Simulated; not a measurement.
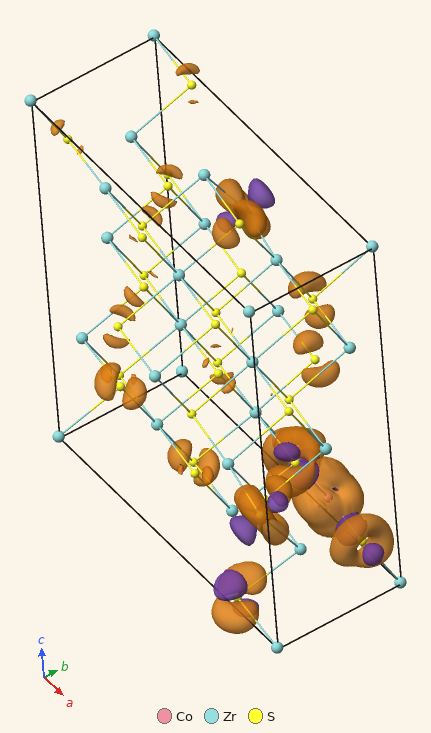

The picture shows: Zr15CoS32 (cell with a defect). Isosurfaces of the spin density (up minus down) at +0.004 (orange) and −0.004 e/Å³ (purple), seen slightly off an axis. Sticks mark near contacts.

Spin-polarised.

Theory: DFT PBE, scalar-relativistic, plane waves, PAW.

In a PAW calculation such maps are meaningful between the atoms, not at the nuclei.

### Which atoms carry the moments, and with what signs?

The largest spin moments sit on Co: +0.6 μB in one cell of 48 atoms: with much of the spin spread outside that site. The cell of the calculation (48 atoms) carries 1.0 μB of net spin moment.
